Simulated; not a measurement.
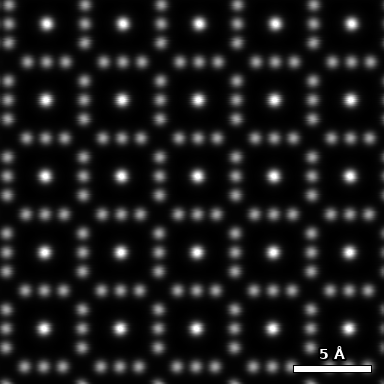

Z-contrast image of W (Pm-3n, No. 223). Simulation: incoherent imaging, intensity Z^1.8 per atom, probe width 0.59 Å, thin sample. The probe carries 15 % of its weight in a tail 2.5 times as wide. The display is stretched by a gamma of 0.8; percentages refer to the linear signal. A slight drift was added. Model: coordinates from a relaxation with DFT, PBEsol, plane waves (420 eV) with PAW, scalar-relativistic.

```cif
data_structure
_symmetry_space_group_name_H-M 'P 1'
_symmetry_Int_Tables_number 1
_cell_length_a 5.0315
_cell_length_b 5.0315
_cell_length_c 5.0315
_cell_angle_alpha 90.000
_cell_angle_beta 90.000
_cell_angle_gamma 90.000
_cell_volume 127.38
loop_
_atom_site_label
_atom_site_type_symbol
_atom_site_fract_x
_atom_site_fract_y
_atom_site_fract_z
_atom_site_occupancy
W1 W 0.00000 0.00000 0.00000 1
W2 W 0.50000 0.50000 0.50000 1
W3 W 0.00000 0.50000 0.25000 1
W4 W 0.00000 0.50000 0.75000 1
W5 W 0.25000 0.00000 0.50000 1
W6 W 0.75000 0.00000 0.50000 1
W7 W 0.50000 0.75000 0.00000 1
W8 W 0.50000 0.25000 0.00000 1
```

Q: Along which zone axis is the crystal seen: [221], [001] or [110]? (Directions equivalent by symmetry count as one.)

A: [001]. The projected cells are 2.37 × 3.75 Å, 108° for [221]; 5.03 × 5.03 Å, 90° for [001]; 2.52 × 3.56 Å, 90° for [110], and the image repeats as the [001] one does.

Run time: the PBEsol relaxation behind this (8 atoms in its input) took 8 s of wall time on 4 threads of Intel Xeon Platinum 8259CL (Skylake/Cascade Lake), with a peak memory of 0.59 GiB. The command was `dft run input.yaml --threads 4 --pin off --max-ram 8192MiB --backend cpu --events-out ev --progress --plain --runs-dir out`. The host was shared with other jobs. The program was a development build.
